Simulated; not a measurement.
Consider GaP.

The calculation's input:

```
crystal:
  lattice:
    - [1.9148167305, 1.1055199548, 6.3586297185]
    - [-1.9148167305, 1.1055199548, 6.3586297185]
    - [0.0, -2.2110399096, 6.3586297185]
  atoms:
    - { symbol: Ga, position: [0.439352641, 0.439352641, 0.4286930428] }
    - { symbol: Ga, position: [0.560647359, 0.560647359, 0.5713069572] }
    - { symbol: P, position: [0.0486756263, 0.0486756263, 0.0760383164] }
    - { symbol: P, position: [0.9513243737, 0.9513243737, 0.9239616836] }
basis:
  ecutwfc: 420
kpoints:
  mp_grid: { grid: [9, 9, 9] }
hamiltonian:
  xc: pbesol
  pseudopotentials: { kind: paw, paw: { folder: soft_1 } }
scf:
  occupations: { method: gaussian, width: 0.05 }
output:
  forces: true
  stress: true
  eigenvalues: true
  write_density: true
  write_potential: true
  elf: true
  volumetric_format: npy
```

Launched as:

```sh
dft run input.yaml --threads 1 --pin off --max-ram 2048MiB --backend cpu --events-out ev --progress --plain --runs-dir out
```

Below, planes, directions and counts refer to the conventional cell (a = 6.63 Å, b = 3.83 Å, c = 6.73 Å, α = 90.00°, β = 109.17°, γ = 90.00°).

Space group C2/m; a cell that goes back to a database of computed crystals (as listed there, or changed since), not necessarily the ambient phase; not relaxed (largest force 0.8 eV/Å); PAW files of the earlier set (soft_1).

All numbers below come from DFT PBEsol, scalar-relativistic, plane waves, PAW.

What can the converged valence pseudo-density and electron localisation function tell about the bonding?

Ga–P (2.33 Å): ρ is about 0.57 e/Å³ halfway; the ELF peaks at about 0.90 in the valence shell of P, 0.9 Å from its nucleus, and is about 0.75 at the midpoint.

Metal or insulator at this level of theory?

It is gapped, with a Kohn–Sham gap of 0.40 eV at the computed k-points (the band edges may lie off the mesh, which would make the gap smaller).

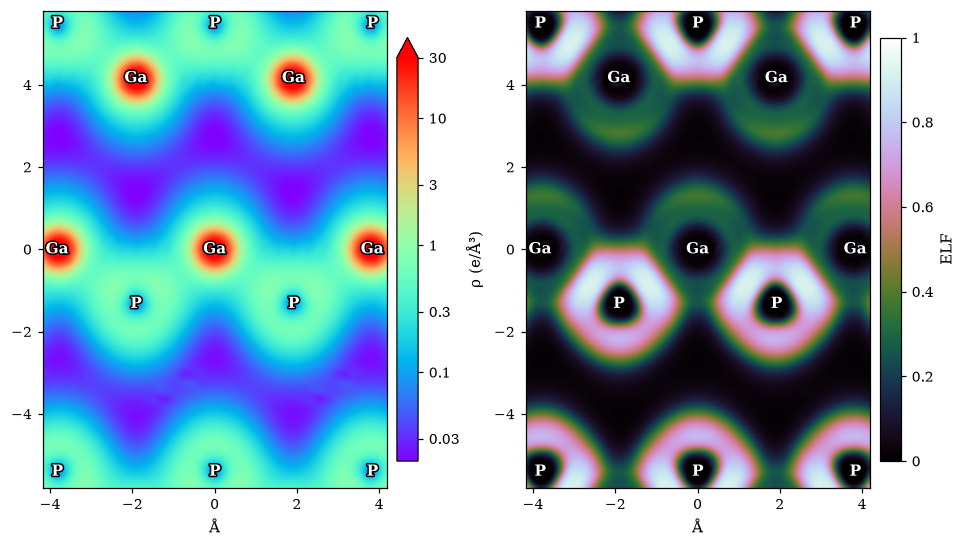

Computed valence pseudo-density and electron localisation function on the (101) plane of the conventional cell, in this order. 

In a PAW calculation such maps are meaningful between the atoms, not at the nuclei.

Cost: the PBEsol single point behind this (4 atoms in its input) took 57 s of wall time on one thread of Arm Neoverse N1, with a peak memory of 0.51 GiB. The host was shared with other jobs. The program was a development build.
